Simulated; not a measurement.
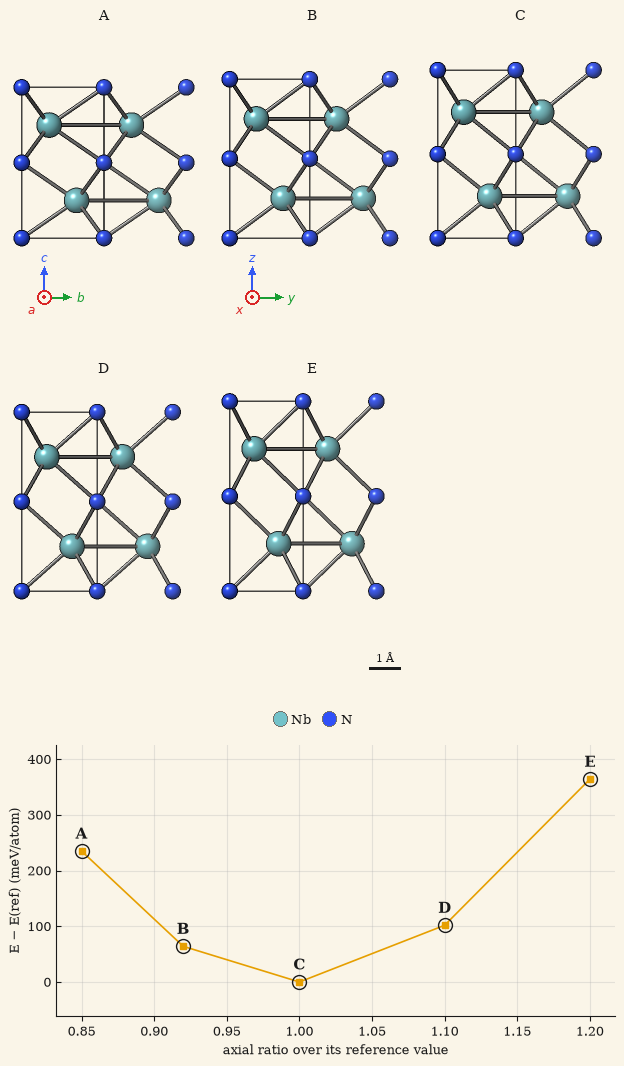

Crystalline NbN (P6_3/mmc): the ratio of the cell's length along z to its lengths across, counted as 1 for the reference, is changed at fixed volume (a c/a path), with the atoms kept at their fractional coordinates. x, y and z are the Cartesian axes of the input. The lettered frames are marked on the plot. The picture is a ball-and-stick view of the cell of the calculation, repeated 3 × 2 × 1 with one cell outlined, seen along the a axis.

These are results of DFT PBEsol, scalar-relativistic, plane waves, PAW, not measurements. Set-up: plane-wave cutoff 420 eV; k-point mesh 21 × 21 × 10; occupations gaussian; smearing width 0.15 eV; no spin polarisation. Energies (free energies at the smearing named) are counted from the cell as listed in its source, which wasn't relaxed.

Read off the main features of the energy profile.

Answer. Of the computed points the lowest is at the relative ratio 1.00, 0 meV/atom. The unrelaxed reference is under a pressure of −3.7 GPa. The distortion keeps the space group P6_3/mmc. At the relative ratio 1.20 the cell of the drawing goes a 2.967 → 2.792 Å, b 2.967 → 2.792 Å, c 5.538 → 6.254 Å.

Time and hardware: 5 of the runs behind this (PBEsol single point; inputs of 4 atoms) took 12 to 15 s of wall time each (median 14 s), on one thread (processor not recorded). Launch command: `dft run input.yaml --threads 1 --pin off --max-ram 1228MiB --backend cpu --events-out ev --progress --plain --runs-dir out`. The program was a development build.
